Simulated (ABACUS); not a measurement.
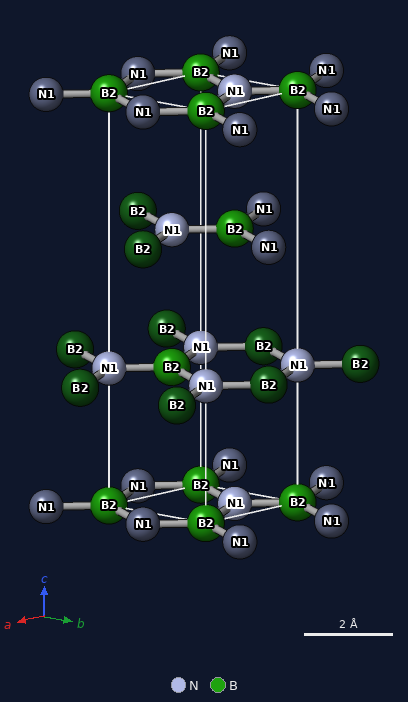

*The structure (ball-and-stick view of the cell 3 times as large as that of the calculation, set on its symmetry axes, seen at an oblique angle; neighbours outside the cell are drawn fainter; atoms are numbered from 1 in the order of the input).*

Near neighbours in the crystal (not all of them lie inside the picture): N has 3 B at 1.44 Å; B has 3 N at 1.44 Å.

## BN: band-structure run (part 1 of 2)

- system: BN (R3m, 2 atoms in the cell)
- method: Kohn-Sham DFT of a periodic cell, WC, PseudoDojo NC SR 0.4.1 PBE standard, no spin polarisation (ABACUS 3.10.1)

The structure derives from a Materials Project entry.

### The program's output
```
ABACUS v3.10.1

               Atomic-orbital Based Ab-initio Computation at UStc

 ------------------------------------------------------------------------------------

 READING GENERAL INFORMATION
                           global_out_dir = OUT.BN/
                           global_in_card = INPUT
                               pseudo_dir = ./
                              orbital_dir =
                                    DSIZE = 4
                                    GSIZE = 1

 READING UNITCELL INFORMATION
                                    ntype = 2
                  lattice constant (Bohr) = 1.88973
              lattice constant (Angstrom) = 1

 READING ATOM TYPE 1
                               atom label = N
                      L=0, number of zeta = 1
                      L=1, number of zeta = 1
                      L=2, number of zeta = 1
             number of atom for this type = 1

 READING ATOM TYPE 2
                               atom label = B
                      L=0, number of zeta = 1
                      L=1, number of zeta = 1
                      L=2, number of zeta = 1
             number of atom for this type = 1

                        TOTAL ATOM NUMBER = 2
DIRECT COORDINATES
    atom                   x                   y                   z     mag                  vx                  vy                  vz
taud_N1            0.6672382000        0.6672382000        0.6672382000  0.0000        0.0000000000        0.0000000000        0.0000000000
taud_B1            0.0003288000        0.0003288000        0.0003288000  0.0000        0.0000000000        0.0000000000        0.0000000000

                          Volume (Bohr^3) = 123.422
                             Volume (A^3) = 18.2893

 Lattice vectors: (Cartesian coordinate: in unit of a_0)
             +1.25112           +0.722335            +3.37293
             -1.25112           +0.722335            +3.37293
                   +0            -1.44467            +3.37293
 Reciprocal vectors: (Cartesian coordinate: in unit of 2 pi/a_0)
            +0.399641           +0.230733          +0.0988259
            -0.399641           +0.230733          +0.0988259
                   +0           -0.461466          +0.0988259
 The esolver type has been set to : ksdft_pw

                PAO radial cut off (Bohr) = 10

 Read in pseudopotential file is N.upf
                     pseudopotential type = NC
          exchange-correlation functional = PBE
                 nonlocal core correction = 1
                        valence electrons = 5
                                     lmax = 1
                           number of zeta = 2
                     number of projectors = 4
                           L of projector = 0
                           L of projector = 0
                           L of projector = 1
                           L of projector = 1
 XC functional updated to : wc
          exchange-correlation functional = WC
                PAO radial cut off (Bohr) = 10

 Read in pseudopotential file is B.upf
                     pseudopotential type = NC
          exchange-correlation functional = PBE
                 nonlocal core correction = 1
                        valence electrons = 3
                                     lmax = 1
                           number of zeta = 2
                     number of projectors = 4
                           L of projector = 0
                           L of projector = 0
                           L of projector = 1
                           L of projector = 1
 XC functional updated to : wc
          exchange-correlation functional = WC
     initial pseudo atomic orbital number = 8

 SETUP THE ELECTRONS NUMBER
             electron number of element N = 5
       total electron number of element N = 5
             electron number of element B = 3
       total electron number of element B = 3
            AUTOSET number of electrons:  = 8
                           occupied bands = 4
                                   NBANDS = 14
                                   NLOCAL = 18

 SETUP THE PLANE WAVE BASIS
 energy cutoff for charge/potential (unit:Ry) = 336
            fft grid for charge/potential = [ 45, 45, 45 ]
                        fft grid division = [ 1, 1, 1 ]
        big fft grid for charge/potential = [ 45, 45, 45 ]
                                     nbxx = 24300
                                     nrxx = 24300

 SETUP PLANE WAVES FOR CHARGE/POTENTIAL
                    number of plane waves = 12787
                         number of sticks = 821

 PARALLEL PW FOR CHARGE/POTENTIAL
     PROC   COLUMNS(POT)             PW
        1            206           3197
        2            205           3196
        3            205           3197
        4            205           3197
 --------------- sum -------------------
        4            821          12787
                            number of |g| = 953
                                  max |g| = 30.379
                                  min |g| = 0.0878991

----------- Double Check Mixing Parameters Begin ------------
mixing_type: broyden
mixing_beta: 0.7
mixing_gg0: 1
mixing_gg0_min: 0.1
mixing_ndim: 8
----------- Double Check Mixing Parameters End ------------

 LATTICE VECTORS: (CARTESIAN COORDINATE: IN UNIT OF A0)
             +1.25112           +0.722335            +3.37293
             -1.25112           +0.722335            +3.37293
                   +0            -1.44467            +3.37293
                       right hand lattice = 1
                                   NORM_A = 3.6693
                                   NORM_B = 3.6693
                                   NORM_C = 3.6693
                           ALPHA (DEGREE) = 39.872
                           BETA  (DEGREE) = 39.872
                           GAMMA (DEGREE) = 39.872

 The lattice vectors have been changed (STRU_SIMPLE.cif)

(for optimal symmetric configuration:)
                             BRAVAIS TYPE = 7
                     BRAVAIS LATTICE NAME = 07. Rhombohedral (Trigonal) cell
                                    ibrav = 7
                                    IBRAV = 7
                                  BRAVAIS = TRIGONAL (RHOMBOEDRIC) CELL
                       LATTICE CONSTANT A = 3.6693
                               COS(ALPHA) = 0.767479
Original cell was already a primitive cell.
                        ROTATION MATRICES = 12
              PURE POINT GROUP OPERATIONS = 6
                   SPACE GROUP OPERATIONS = 6
                                       C2 = 0
                                       C3 = 2
                                       C4 = 0
                                       C6 = 0
                                       S1 = 3
                                       S3 = 0
                                       S4 = 0
                                       S6 = 0
                              POINT GROUP = C_3v
                                       C2 = 0
                                       C3 = 2
                                       C4 = 0
                                       C6 = 0
                                       S1 = 3
                                       S3 = 0
                                       S4 = 0
                                       S6 = 0
               POINT GROUP IN SPACE GROUP = C_3v

 SETUP K-POINTS
                                    nspin = 1
                   Input type of k points = Monkhorst-Pack(Gamma)
                                   nkstot = 1000
                       right hand lattice = 1
(for reciprocal lattice: )
                             BRAVAIS TYPE = 7
                     BRAVAIS LATTICE NAME = 07. Rhombohedral (Trigonal) cell
                                    ibrav = 7
                       right hand lattice = 1
(for k-lattice: )
                             BRAVAIS TYPE = 7
                     BRAVAIS LATTICE NAME = 07. Rhombohedral (Trigonal) cell
                                    ibrav = 7
                       right hand lattice = 1
                        ROTATION MATRICES = 12
                               nkstot_ibz = 116
K-POINTS REDUCTION ACCORDING TO SYMMETRY
     IBZ    DIRECT_X    DIRECT_Y    DIRECT_Z  WEIGHT  ibz2bz
       1  0.00000000  0.00000000  0.00000000  0.0010       0
       2  0.10000000  0.00000000  0.00000000  0.0060       1
       3  0.20000000  0.00000000  0.00000000  0.0060       2
       4  0.30000000  0.00000000  0.00000000  0.0060       3
       5  0.40000000  0.00000000  0.00000000  0.0060       4
       6  0.50000000  0.00000000  0.00000000  0.0030       5
       7  0.10000000  0.10000000  0.00000000  0.0060      11
       8  0.20000000  0.10000000  0.00000000  0.0120      12
       9  0.30000000  0.10000000  0.00000000  0.0120      13
      10  0.40000000  0.10000000  0.00000000  0.0120      14
      11  0.50000000  0.10000000  0.00000000  0.0120      15
      12 -0.10000000  0.40000000  0.00000000  0.0120      16
      13 -0.10000000  0.30000000  0.00000000  0.0120      17
      14 -0.10000000  0.20000000  0.00000000  0.0120      18
      15 -0.10000000  0.10000000  0.00000000  0.0060      19
      16  0.20000000  0.20000000  0.00000000  0.0060      22
      17  0.30000000  0.20000000  0.00000000  0.0120      23
      18  0.40000000  0.20000000  0.00000000  0.0120      24
      19  0.50000000  0.20000000  0.00000000  0.0120      25
      20 -0.20000000  0.40000000  0.00000000  0.0120      26
      21 -0.20000000  0.30000000  0.00000000  0.0120      27
      22 -0.20000000  0.20000000  0.00000000  0.0060      28
      23  0.30000000  0.30000000  0.00000000  0.0060      33
      24  0.40000000  0.30000000  0.00000000  0.0120      34
      25  0.50000000  0.30000000  0.00000000  0.0120      35
      26 -0.30000000  0.40000000  0.00000000  0.0120      36
      27 -0.30000000  0.30000000  0.00000000  0.0060      37
      28  0.40000000  0.40000000  0.00000000  0.0060      44
      29  0.50000000  0.40000000  0.00000000  0.0120      45
      30 -0.40000000  0.40000000  0.00000000  0.0060      46
[... 86 further k points ...]

                               nkstot now = 116
[... K-POINTS DIRECT COORDINATES: 116 rows ...]

           k-point number in this process = 116
       minimum distributed K point number = 116
[... stars of the k points ...]

[... K-POINTS CARTESIAN COORDINATES: 116 rows ...]

[... K-POINTS DIRECT COORDINATES: 116 rows ...]

 SETUP PLANE WAVES FOR WAVE FUNCTIONS
     energy cutoff for wavefunc (unit:Ry) = 84
              fft grid for wave functions = [ 45, 45, 45 ]
                    number of plane waves = 2391
                         number of sticks = 267

 PARALLEL PW FOR WAVE FUNCTIONS
     PROC   COLUMNS(POT)             PW
        1             66            598
        2             67            597
        3             67            598
        4             67            598
 --------------- sum -------------------
        4            267           2391

 SETUP NONLOCAL PSEUDOPOTENTIALS IN PLANE WAVE BASIS
 N non-local projectors:
 projector 1 L=0
 projector 2 L=0
 projector 3 L=1
 projector 4 L=1
 B non-local projectors:
 projector 1 L=0
 projector 2 L=0
 projector 3 L=1
 projector 4 L=1
      TOTAL NUMBER OF NONLOCAL PROJECTORS = 16

 Init Non-Local PseudoPotential table :
 Init Non-Local-Pseudopotential done.

                                     npwx = 407

 Make real space PAO into reciprocal space.
       max mesh points in Pseudopotential = 1001
     dq(describe PAO in reciprocal space) = 0.01
                                    max q = 1104

 number of pseudo atomic orbitals for N is 2
WARNING: norm of atomic wavefunction # 2 of atomic type N is 0.999999, renormalized

 number of pseudo atomic orbitals for B is 2
WARNING: norm of atomic wavefunction # 2 of atomic type B is 0.999877, renormalized

 -------------------------------------------
 SELF-CONSISTENT
 -------------------------------------------
                                 init_chg = atomic

 PW ALGORITHM --------------- ION=   1  ELEC=   1--------------------------------

 Density error is 0.361035205507
                          Error Threshold = 0.01
----------------------------------------------------------
     Energy           Rydberg                 eV
----------------------------------------------------------
 E_KohnSham     -26.6750105907       -362.9321382443
 E_Harris       -24.4708899421       -332.9435383433
 E_Fermi        0.3285953350         4.4707688927
----------------------------------------------------------

 PW ALGORITHM --------------- ION=   1  ELEC=   2--------------------------------

 Density error is 0.103607638334
                          Error Threshold = 0.00451294006884
----------------------------------------------------------
     Energy           Rydberg                 eV
----------------------------------------------------------
 E_KohnSham     -26.7532206282       -363.9962403946
 E_Harris       -27.4992479674       -374.1464630717
 E_Fermi        0.4729593094         6.4349415304
----------------------------------------------------------
```
